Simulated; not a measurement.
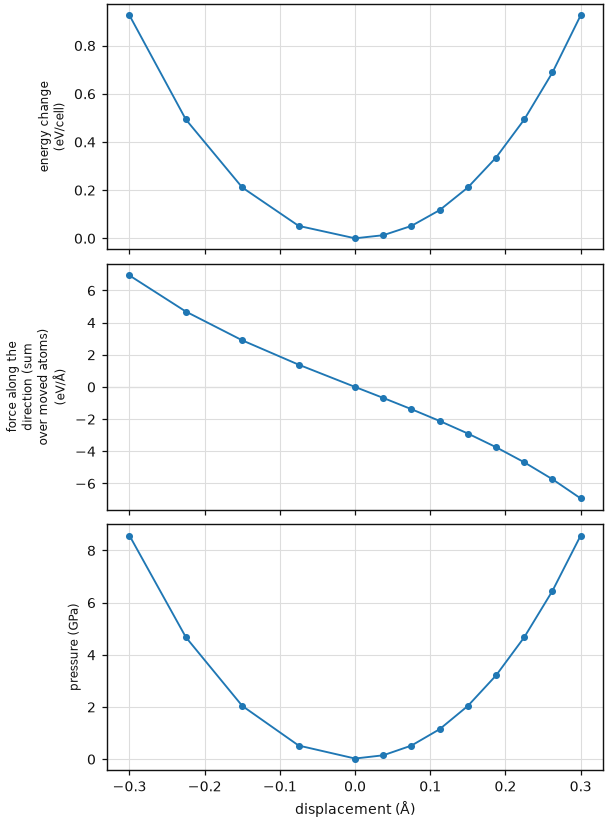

Energy change, force along the direction (sum over moved atoms) and pressure against displacement for MgO, space group P6_3/mmc (No. 194).

The points at displacement −0.225, −0.075, 0.15 and 0.3 follow from computed ones by symmetry.

The energy rises on both sides of the starting structure, which is therefore the lowest of these points. The energy change is 0.9254 eV/cell at displacement −0.3000 Å and 0.9254 eV/cell at 0.3000 Å; the lowest computed point is at displacement 0.0000 Å (0.0000 eV/cell). The force along the direction (sum over moved atoms) falls from 6.9 eV/Å at displacement −0.3000 Å to −6.9 eV/Å at 0.3000 Å, and changes sign near 0.000 Å. The pressure goes from 8.571 GPa at displacement −0.3000 Å to 8.571 GPa at 0.3000 Å, not monotonically, with a low of 0.023 GPa at 0.0000 Å. The harmonic force constant k (E = k x²/2 near the start) is 18.2 eV/Å².

Method: all atoms of one element of a crystal moved along a line, all else fixed, by plane-wave density functional theory with PAW datasets, free energies less that of the undisturbed cell, pressure positive in compression; scalar-relativistic. Level: r2SCAN, no spin polarisation.

wave cutoff 500 eV; k mesh 6×6×6; occupations Gaussian; smearing width 0.05 eV; k shift (0, 0, 0) (mesh steps); start relaxed; moved element O; direction (0, −1, 0) (Cartesian unit vector).

The given structure:
```yaml
crystal:
  lattice:
    - [3.48410, 0.00000, 0.00000]
    - [-1.74205, 3.01732, 0.00000]
    - [0.00000, 0.00000, 4.18569]
  atoms:
    - { symbol: Mg, position: [0.66667, 0.33333, 0.75000] }
    - { symbol: Mg, position: [0.33333, 0.66667, 0.25000] }
    - { symbol: O, position: [0.66667, 0.33333, 0.25000] }
    - { symbol: O, position: [0.33333, 0.66667, 0.75000] }
```

Timing: 9 of the runs behind this (r2SCAN single point; inputs of 4 atoms) needed 4.6 to 12 s of wall time each (median 9.7 s), on one thread of Arm Neoverse V2. Launch command: `dft run input.yaml --threads 1 --pin off --max-ram 2560MiB --backend cpu --events-out ev --progress --plain --runs-dir out`. The hosts were shared, and the program was a development build.
